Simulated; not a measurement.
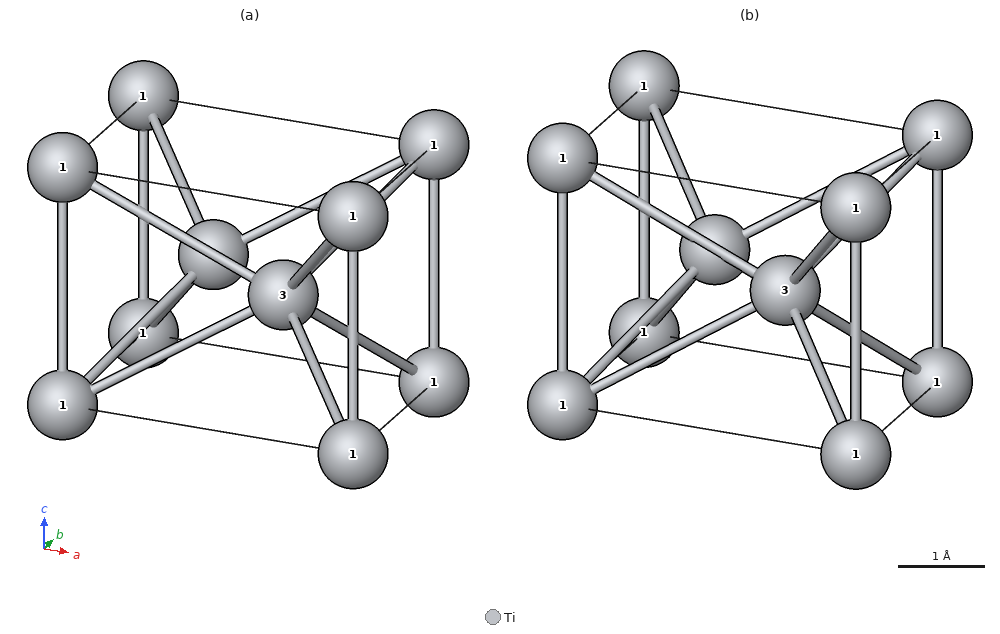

Left: a symmetric starting cell of Ti. Right: the same structure after one change, at the same scale. The picture is a ball-and-stick view of the cell of the calculation, seen slightly off an axis.

All numbers below come from an electronic-structure code, DFT PBEsol, scalar-relativistic, plane waves, PAW. (plane-wave cutoff 420 eV; k-point mesh 12 × 12 × 14; occupations gaussian; smearing width 0.1 eV; no spin polarisation)

> Which change leads from the left to the right?

The cell is strained by +3.9 % along c and +0.9 % across it (volume +5.9 %), the atoms keeping their fractional coordinates. No relaxation follows. The starting cell wasn't computed here and needn't be at equilibrium, so the pressure needn't be due to the change alone.

> And its effect?

Some distances before and after: Ti–Ti 2.826 → 2.937 Å, Ti–Ti 2.992 → 3.040 Å, Ti–Ti 2.637 → 2.661 Å. The space group stays P6/mmm (No. 191). The pressure is −9.2 GPa (not all of it need come from the change, since the unchanged cell can be under pressure at this level too). The principal stresses (compression positive) are −12.5 GPa along c and −7.6 GPa across it. All forces vanish by symmetry.

The PBEsol single point behind this (3 atoms in its input) took 20 s (wall time) on one thread of Arm Neoverse N1. The command was `dft run input.yaml --threads 1 --pin off --max-ram 1331MiB --backend cpu --events-out ev --progress --plain --runs-dir out`. The host was shared, so the time is rough. The program was a development build.
